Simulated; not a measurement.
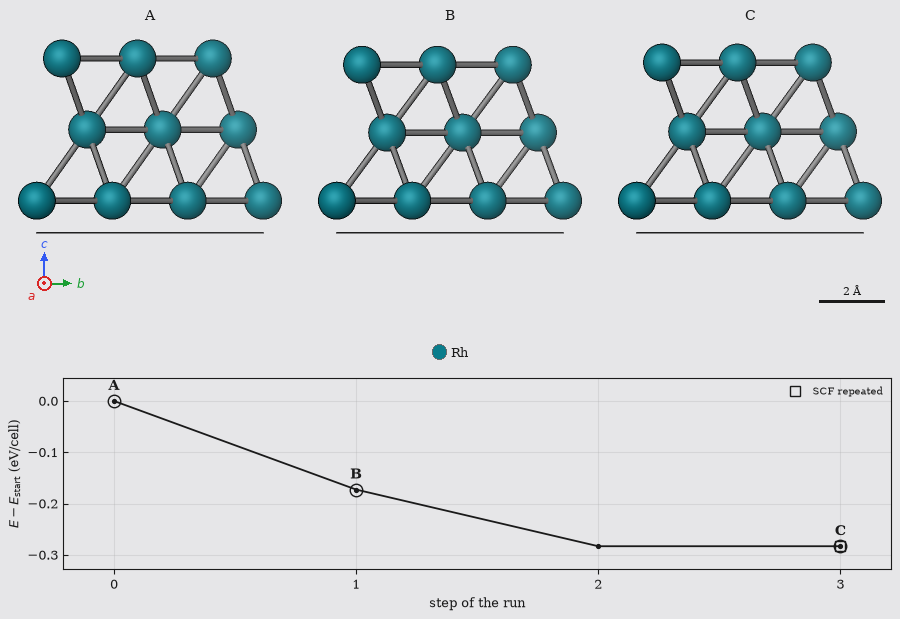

Frames of a constrained relaxation of a slab of composition Rh (cut from the Fm-3m phase), marked on the history of the run. The picture is a ball-and-stick view of the cell of the calculation, outlined in the plane, without the vacuum, seen along the a axis.

Case: flat (1 1 1) slab. 9 atoms are held fixed.

The calculation used an electronic-structure code, DFT PBE, scalar-relativistic, plane waves, PAW. Settings: plane-wave cutoff 420 eV; k-point mesh 4 × 4 × 1; occupations gaussian; smearing width 0.1 eV; no spin polarisation; dipole correction; atoms relaxed in a fixed cell; force threshold 0.02 eV/Å; at most 45 steps.

**What happens along the run?**

The largest moves, 0.13 Å, are those of Rh atoms. The cell stays as it was. Near-neighbour distances that change, for instance: Rh–Rh 2.708 → 2.657 Å. After 2 accepted moves (3 points after the start) the energy has fallen by 0.283 eV per cell of the calculation. The largest force component goes from 0.49 to 0.017 eV/Å. 1 step only repeated the SCF at the same geometry. Cost: 2.6 min on 8 threads of Arm Neoverse N1 (shared host), peak memory 4.2 GiB. From step 0 to 1: Rh atoms move most (0.19 Å), energy −0.173 eV per cell of the calculation. From step 1 to 3: Rh atoms move most (0.07 Å), energy −0.110 eV per cell of the calculation.

```tsv
step	E − E(0), meV/atom	largest force component, eV/Å	note
0	0.00	0.4887	
1	-6.39	0.3719	
2	-10.48	0.0173	
3	-10.48	0.0172	same geometry, SCF repeated
```
